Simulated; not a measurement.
## Geometry relaxation, with input and output: Ir (part 1 of 2)

- system: Ir (2 atoms in the cell)
- method: DFT PBE, scalar-relativistic, plane waves, PAW, no spin polarisation

The structure derives from a Materials Project entry. It belongs to a series of runs on one base structure; here: biaxial strain in the a-b plane, c and atoms relaxed: -2.0 %. Figures and captions count atoms from 1; the log counts them from 0 in places.

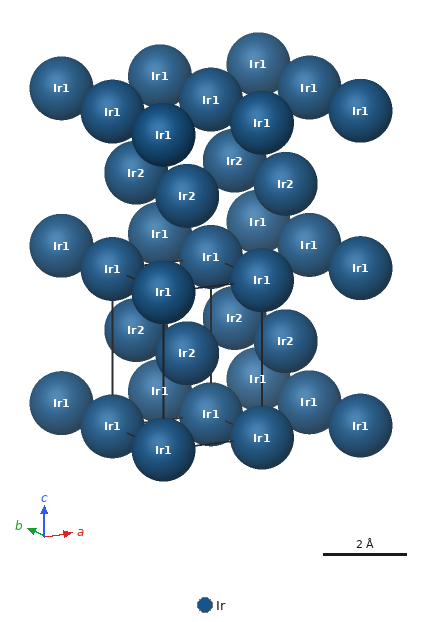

**Figure 1.** The structure as given in the input (spheres-only view of the cell of the calculation, repeated 2 × 2 × 2, seen at an oblique angle; atoms are numbered from 1 in the order of the input).

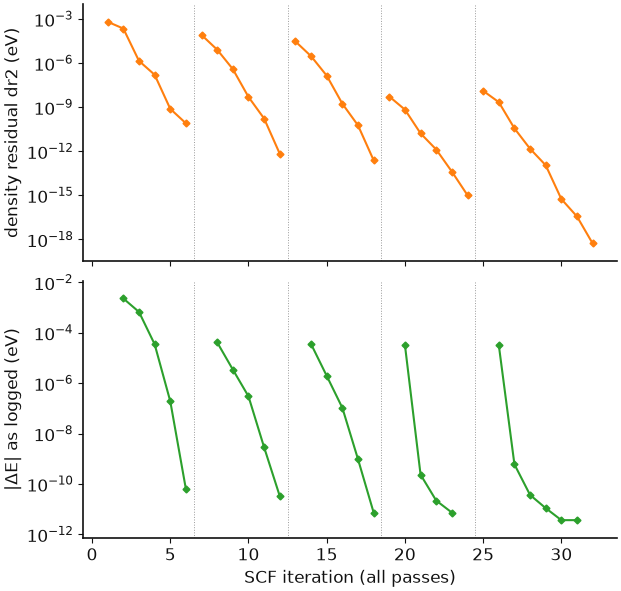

**Figure 2.** Convergence of the self-consistent field: density residual dr2 and size of the energy change against the SCF iteration. The dotted lines part the SCF passes of the relaxation: geometry steps, rejected trials and re-solves on a re-selected basis. The 5 passes take 6 to 8 iterations each, 32 in all.

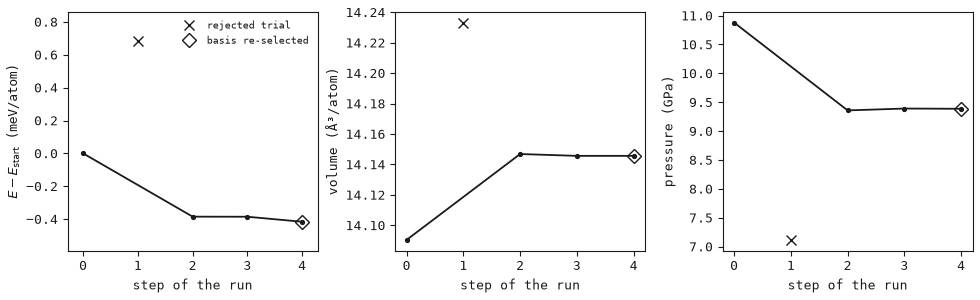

**Figure 3.** Progress of the relaxation, step by step (the first geometry is step 0 here and step 1 in the log). The atoms keep their places relative to the cell (all moves are under 0.005 Å). The volume changes by +0.4 %, with a = b stay at 2.682 Å, c 3.917 → 3.932 Å (+0.4 %). Among the contacts that change: Ir1–Ir2 2.726 → 2.732 Å. The space group, which depends on the tolerance, stays I4/mmm (No. 139). Over 3 geometry steps the energy falls by 0.4 meV per atom. All forces vanish by symmetry, so only the cell relaxes. The pressure goes from 10.88 to 9.39 GPa. The line search rejected the trial step at point 1 (counted from 0) and went back. A last SCF at the same geometry on a re-selected plane-wave basis shifts the energy by next to nothing (0.0 meV per atom). (Atoms are counted from 1 in the order of the input.)

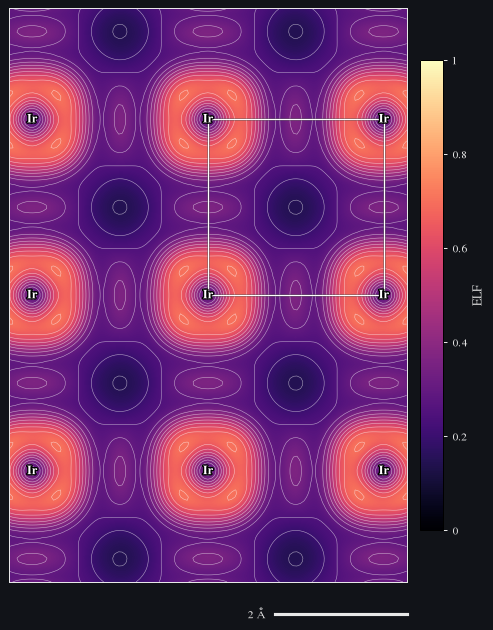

**Figure 4.** ELF on the (001) plane of the conventional cell. Atoms in the plane: Ir. The strong features right at Ir lie inside the PAW spheres (semicore, d or f shells) and say nothing about bonding. In a PAW calculation such maps are meaningful between the atoms, not at the nuclei.

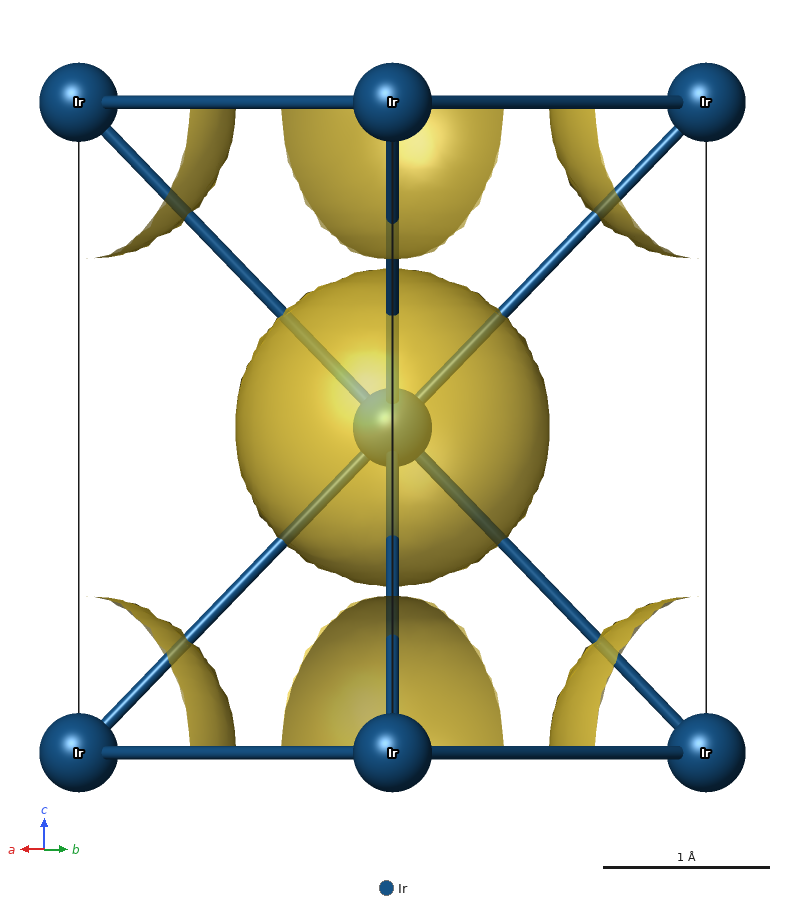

**Figure 5.** Isosurface of the valence electron density at 1 e/Å³ (yellow), seen along [110]. Sticks mark near contacts. The outline is the cell set on symmetry axes. At this value the density breaks into separate islands; it holds about 70 % of the electrons treated as valence (semicore included). It is pinched off along the Ir–Ir (2.68 Å) and Ir–Ir (2.73 Å) contacts. On the grid the lowest density along these lines, outside the cores, is 0.47 e/Å³ (Ir–Ir, 2.68 Å) and 0.44 e/Å³ (Ir–Ir, 2.73 Å).

The input that produced these results follows, with the program's output.

### Input file
```yaml
crystal:
  lattice:
    - [1.8966197838, 1.8966197838, 0.0]
    - [-1.8966197838, 1.8966197838, 0.0]
    - [0.0, 0.0, 3.9171004514]
  atoms:
    - { symbol: Ir, position: [0.0, 0.0, 0.0] }
    - { symbol: Ir, position: [0.5, 0.5, 0.5] }
basis:
  ecutwfc: 420
kpoints:
  mp_grid: { grid: [18, 18, 14] }
hamiltonian:
  xc: pbe
scf:
  occupations: { method: gaussian, width: 0.1 }
output:
  forces: true
  stress: true
  eigenvalues: true
  write_density: true
  write_potential: true
  elf: true
  volumetric_format: npy
relax:
  adjacent_minimum: "off"
  f_tol: 0.008
  max_steps: 40
  cell: { stress_tol: 0.015, fix: [a, b, gamma] }
```

Launch command:
```bash
dft run input.yaml --threads 1 --pin off --max-ram 2560MiB --backend cpu --events-out ev --progress --plain --runs-dir out
```

### Log
```
Engine: dft, x86_64-unknown-linux-gnu
Pseudopotentials: kind: paw
Pseudopotential: Ir, paw, valence charge 17, recommended cutoff 420 eV (normal), Ir.paw
Functional definition: PBE
  parameter kappa = 0.804
  parameter beta = 0.06672455060314922
  exchange = pbe_x(kappa = kappa, mu = beta*pi^2/3)
  correlation = pbe_c(beta = beta)
Crystal: 2 atoms, lattice volume = 28.181 Å³
Basis set: ecut = 420 eV, 545 PW (Γ), exchange–correlation on 36×36×54 points (8 copies of the dense FFT grid, shifted against one another)
Bands: 21, of which v1, the nominal top of the filled ones, is band 17 counted from 1 (16 counted from 0)
Symmetry: 32 space group operations
Space group: I4/mmm (ITA 139), of the structure as read, at distance tolerance 3.0e-5 Å
k-points: 440 of 4536
Non-local potential: Ir, projectors of the file, l = 0: 3, l = 1: 2, l = 2: 2, l = 3: 1
PAW form: soft (Blöchl's): semilocal exchange-correlation on the pseudo side does not see the compensation charge
PAW one-centre angular grid: Ir, 590 points (default); XC on 64 Gauss nodes
Initial density: superposition of atomic densities (neutral atoms: chi_scale 0, normalization atom), corrected by the library's trained network
Initial wavefunctions: pseudopotential atomic-orbital guess
Functional: x = pbe(κ = 0.804, μ = 0.2195149727645171), c = pbe(β = 0.06672455060314922)
SCF iter   1: F=—  HF=-23870.572340 eV  |F-HF|=—  |Δ(HF+E_count)|=         —  Δρ=4.02e-3  dr2=6.41e-4  ethr=1.77e-3  ⟨swp⟩=4.6  Hψ=35872  notcnv=0
preconditioner: auto → none  [metal: Δε(μ)=0.005 eV  Ē_g=8.115 eV  σ=0.100 eV  W_gap=0.03  n_scr=6 (ndim 8)  ℏωp=29.7 eV  f_vac=0.000  D(μ)=1.70/eV (n_scr^D=16)  sad-step TF]
SCF iter   2: F=—  HF=-23870.574645 eV  |F-HF|=—  |Δ(HF+E_count)|=   2.30e-3  Δρ=2.29e-3  dr2=2.23e-4  ethr=1.89e-6  ⟨swp⟩=2.9  Hψ=20515  notcnv=0
SCF iter   3: F=—  HF=-23870.575318 eV  |F-HF|=—  |Δ(HF+E_count)|=   6.73e-4  Δρ=1.39e-4  dr2=1.40e-6  ethr=6.57e-7  ⟨swp⟩=2.0  Hψ=13032  notcnv=0
SCF iter   4: F=—  HF=-23870.575283 eV  |F-HF|=—  |Δ(HF+E_count)|=   3.52e-5  Δρ=4.98e-5  dr2=1.60e-7  ethr=4.13e-9  ⟨swp⟩=2.1  Hψ=15173  notcnv=0
iter 5 did not close the SCF: its close was put off for the readings that it lacked (scf_convergence_deferred on its scf_iter line)
SCF iter   5: F=-23870.575283 eV  HF=-23870.575283 eV  |F-HF|=1.06e-10  |Δ(HF+E_count)|=   1.91e-7  Δρ=2.34e-6  dr2=7.64e-10  ethr=4.70e-10  ⟨swp⟩=2.2  Hψ=12168  notcnv=0
SCF iter   6: F=-23870.575283 eV  HF=-23870.575283 eV  |F-HF|=2.18e-11  |Δ(HF+E_count)|=  6.18e-11  Δρ=8.32e-7  dr2=7.95e-11  ethr=2.25e-12  ⟨swp⟩=5.2  Hψ=47427  notcnv=0
SCF 1 converged in 6 iterations: F = -23870.575283 eV  dr2 = 7.95e-11
  greatest PAW one-centre occupation: 1.000 electrons in one spin orbital (limit 2), on the Ir atom at site 1 (counted from 0), in its partial waves of l = 0
relax step   1: F+E_penalty+E_count = -23870.57528300 eV  Δ(F+E_penalty+E_count) = +0.000e0 eV  max|allowed force component| = 1.045e-29 eV/Å  Δτ_max = 0.0000 Å  P = +10.879 GPa  Ω = 28.181 Å³  fix = [a, b, gamma]  reactions: a +15.104, b +15.104 GPa  (6 SCF iters, dr2 threshold 1.00e-7 eV, accepted)
Crystal: 2 atoms, lattice volume = 28.466 Å³
Initial density: handed on by an earlier stage of this run
Initial wavefunctions: those handed on with the density
iter 1 solved again at ethr=2.35e-7 eV; its pass at ethr=3.10e-3 eV (dr2=7.99e-5 eV) is discarded
SCF iter   1: F=—  HF=-23870.573950 eV  |F-HF|=—  |Δ(HF+E_count)|=         —  Δρ=7.79e-4  dr2=8.16e-5  ethr=2.35e-7  ⟨swp⟩=2.2  Hψ=53466  notcnv=0
preconditioner: auto → none  [metal: Δε(μ)=0.013 eV  Ē_g=8.012 eV  σ=0.100 eV  W_gap=0.07  n_scr=6 (ndim 8)  ℏωp=29.5 eV  f_vac=0.000  D(μ)=1.75/eV (n_scr^D=20)]
SCF iter   2: F=—  HF=-23870.573909 eV  |F-HF|=—  |Δ(HF+E_count)|=   4.14e-5  Δρ=3.29e-4  dr2=8.09e-6  ethr=2.35e-7  ⟨swp⟩=2.6  Hψ=14494  notcnv=0
SCF iter   3: F=—  HF=-23870.573912 eV  |F-HF|=—  |Δ(HF+E_count)|=   3.46e-6  Δρ=7.66e-5  dr2=3.86e-7  ethr=2.38e-8  ⟨swp⟩=1.4  Hψ=10571  notcnv=0
iter 4 did not close the SCF: its close was put off for the readings that it lacked (scf_convergence_deferred on its scf_iter line)
SCF iter   4: F=-23870.573912 eV  HF=-23870.573912 eV  |F-HF|=1.49e-9  |Δ(HF+E_count)|=   2.99e-7  Δρ=8.14e-6  dr2=4.93e-9  ethr=1.14e-9  ⟨swp⟩=2.1  Hψ=13079  notcnv=0
iter 5 did not close the SCF: its close was put off for the readings that it lacked (scf_convergence_deferred on its scf_iter line)
SCF iter   5: F=-23870.573912 eV  HF=-23870.573912 eV  |F-HF|=1.82e-11  |Δ(HF+E_count)|=   2.82e-9  Δρ=1.56e-6  dr2=1.67e-10  ethr=1.45e-11  ⟨swp⟩=2.2  Hψ=15231  notcnv=0
SCF iter   6: F=-23870.573912 eV  HF=-23870.573912 eV  |F-HF|=0.00e0  |Δ(HF+E_count)|=  3.27e-11  Δρ=7.50e-8  dr2=6.72e-13  ethr=1.00e-12  ⟨swp⟩=4.0  Hψ=42464  notcnv=0
SCF 2 converged in 6 iterations: F = -23870.573912 eV  dr2 = 6.72e-13
relax step   2: F+E_penalty+E_count = -23870.57391250 eV  Δ(F+E_penalty+E_count) = +1.371e-3 eV  max|allowed force component| = 2.071e-30 eV/Å  Δτ_max = 0.0000 Å  P = +7.117 GPa  Ω = 28.466 Å³  energy of the carried Pulay correction = -1.567e-4 eV  fix = [a, b, gamma]  (6 SCF iters, dr2 threshold 2.00e-7 eV, rejected (line search))
Crystal: 2 atoms, lattice volume = 28.294 Å³
iter 1 solved again at ethr=9.96e-8 eV; its pass at ethr=3.10e-3 eV (dr2=3.39e-5 eV) is discarded
```

The PBE cell relaxation behind this (2 atoms in its input) took 48 s on one thread of AMD EPYC 7R43 (Zen 3), with a peak memory of 0.55 GiB. The host was shared, so the time is rough. The program was a development build.
